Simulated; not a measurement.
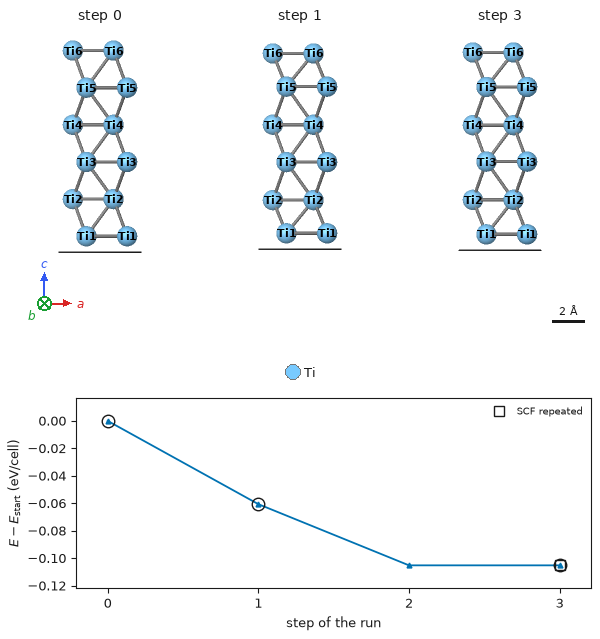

Frames of a relaxation of a slab of composition Ti (cut from the P6_3/mmc phase), marked on the history of the run. The picture is a ball-and-stick view of the 2 × 3 repeat of the cell, outlined in the plane, without the vacuum, seen along the b axis.

Case: (0 0 1) slab, atoms relaxed. The slab is the (0 0 1) face of Ti.

These are results of an electronic-structure code, DFT PBE, scalar-relativistic, plane waves, PAW, not measurements.

Input
```yaml
crystal:
  lattice:
    - [2.9390512758, 0.0, 0.0]
    - [-1.4695256379, 2.5452930679, 0.0]
    - [0.0, 0.0, 26.6233947077]
  atoms:
    - { symbol: Ti, position: [0.6666666667, 0.3333333333, 0.2817071257] }
    - { symbol: Ti, position: [0.3333333333, 0.6666666667, 0.3690242754] }
    - { symbol: Ti, position: [0.6666666667, 0.3333333333, 0.4563414251] }
    - { symbol: Ti, position: [0.3333333333, 0.6666666667, 0.5436585749] }
    - { symbol: Ti, position: [0.6666666667, 0.3333333333, 0.6309757246] }
    - { symbol: Ti, position: [0.3333333333, 0.6666666667, 0.7182928743] }
basis:
  ecutwfc: 420
kpoints:
  mp_grid: { grid: [12, 12, 1] }
hamiltonian:
  xc: pbe
scf:
  occupations: { method: gaussian, width: 0.1 }
output:
  forces: true
  eigenvalues: true
relax:
  adjacent_minimum: "off"
  f_tol: 0.02
  max_steps: 60
efield:
  axis: 3
  dipole_correction: true
  ramp_width: 0.04
```

Launched with:
```bash
dft run input.yaml --threads 4 --pin off --max-ram 8192MiB --backend cpu --events-out ev --progress --plain --runs-dir out
```

**Describe the path.**

After 2 accepted moves (3 points after the start) the energy has fallen by 0.105 eV per cell of the calculation. The largest force component goes from 0.61 to 0.02 eV/Å. 1 step only repeated the SCF at the same geometry. The largest moves relative to the structure's centre, 0.12 Å, are those of Ti1 and Ti6. Ti1 goes along the normal (+c). The cell stays as it was. Among the contacts that change: Ti1–Ti2 2.878 → 2.747 Å, Ti2–Ti3 2.878 → 2.932 Å, Ti3–Ti4 2.878 → 2.843 Å. Cost: 8.4 s on 4 threads of Intel(R) Xeon(R) 6975P-C (Granite Rapids), on a shared host, peak memory 0.6 GiB. From step 0 to 1: Ti atoms move most (0.18 Å), energy −60.6 meV per cell of the calculation. From step 1 to 3: Ti atoms move most (0.06 Å), energy −44.6 meV per cell of the calculation.
